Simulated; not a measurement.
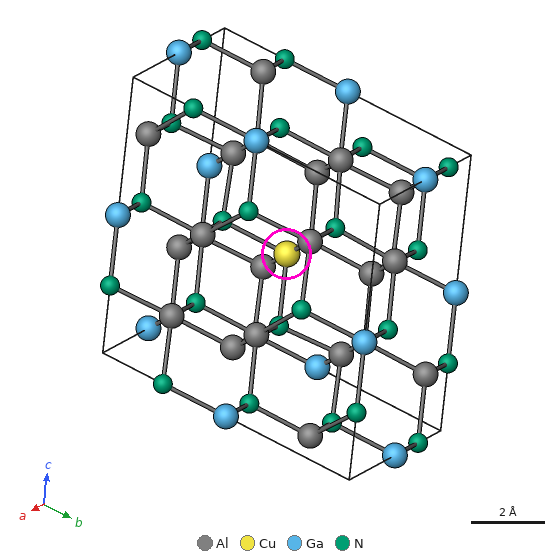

This ball-and-stick model is shown slightly off an axis. The supercell is drawn as a box. The host is Al3GaN4, in a cell of 32 sites, and the cell is neutral. A ring marks the defect's site.

**What kind of defect was put in?**

Copper on a gallium site (a substitutional impurity). It is bonded to four N in a tetrahedral arrangement at about 2.0 Å.

Method used: unnamed code, DFT PBE, scalar-relativistic, plane waves, PAW. It ran with plane-wave cutoff 420 eV, a 2×2×2 k-point grid, Gaussian smearing of 0.01 eV, collinear spins.

**Is there a net spin in the supercell?**

Yes, 2.0 μB in the cell.

The atoms were relaxed in the host's cell with DFT PBE, scalar-relativistic, plane waves, PAW.

Timing: the PBE relaxation behind this (32 atoms in its input) took 25 s of wall time on 4 threads of Intel Xeon Platinum 8488C (Sapphire Rapids), with a peak memory of 1.2 GiB. The machine was shared with other jobs. The program was a development build.
